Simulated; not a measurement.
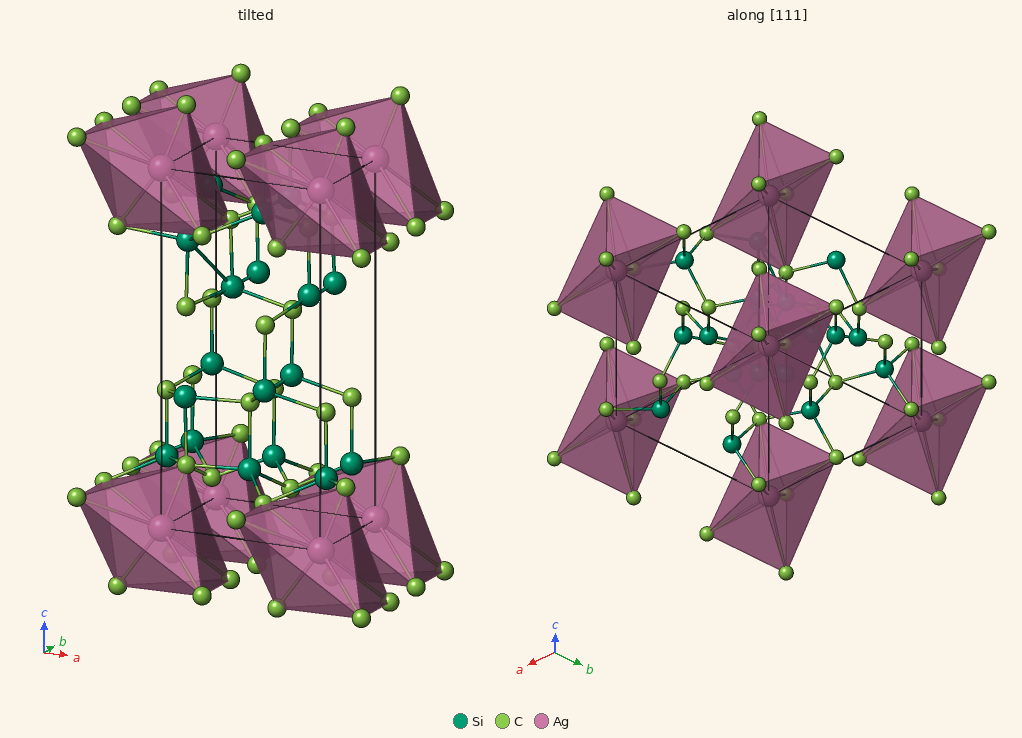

A polyhedral rendering, viewed slightly off an axis and along [111]. Atoms at the boundary of the simulation cell (the box) are drawn once for each face, edge or corner they touch. Some neighbours outside the box are added.

- The formula is Si₁₆AgC₁₆.
- Counting shared atoms by their share gives 16 Si, 1 Ag, 16 C, or 33 atoms.
- The bonds build a three-dimensional framework.

Origin of the cell: a structure listed in the Materials Project, repeated into a supercell with a point defect put in. Later steps of the study changed the cell or its atoms. The atoms were relaxed in a fixed cell with DFT PBE, scalar-relativistic, plane waves, PAW.

Run time: a run of the PBE relaxation behind this (33 atoms in its input) took 38 s of wall time on 4 threads of AMD EPYC 9R45 (Zen 5), with a peak memory of 1.3 GiB. The host was shared with other jobs. The program was a development build.
